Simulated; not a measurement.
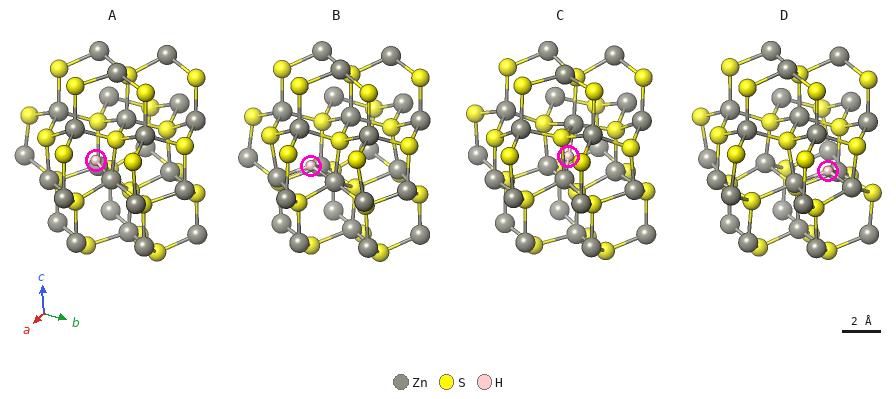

4 geometries from a converged minimum-energy path of a defect cell of composition Zn9HS9 (cell charge −1) (19 atoms in the cell), shuffled. The picture is a ball-and-stick view of the atoms within 6.1 Å of the middle of the path, seen slightly off an axis. The moving atom is ringed, with any periodic copies. Bonds to atoms that aren't drawn are left out.

Method: DFT PBE, scalar-relativistic, plane waves, PAW. Run with plane-wave cutoff 420 eV; k-point mesh 2 × 2 × 2; Gaussian smearing 0.02 eV; 5 movable images; climbing image.

Question: Which frame is the top of the path?

Answer: C. In order along the path, whose images run from 0 to 6: B (image 0, 0.00 eV), A (image 1, +0.24 eV), C (image 3, +0.69 eV), D (image 6, 0.00 eV). The H atom travels furthest, 3.85 Å from end to end, along [−1 2 0], on a path that bends up to 0.69 Å away from the straight line. At the highest image its nearest neighbour (Zn) is 1.65 Å away, against 1.91 Å at the start, and the surrounding atoms stand up to 0.52 Å off the mean of their end positions.

Limits of the set-up: the periodic images lie only 6.7 Å apart, so the values are limited by the cell's size; the cell is charged, on a uniform background, and energies carry no finite-size correction.

Timing: a run of the PBE path search behind this (19 atoms in its input) took 2.8 min (wall time) on 4 threads of Intel Xeon 6975P-C (Granite Rapids), with a peak memory of 2.2 GiB. Command: `dft run input.yaml --threads 4 --pin off --max-ram 8192MiB --backend cpu --events-out ev --progress --plain --runs-dir out`. The host was shared, so the time is rough. The program was a development build.
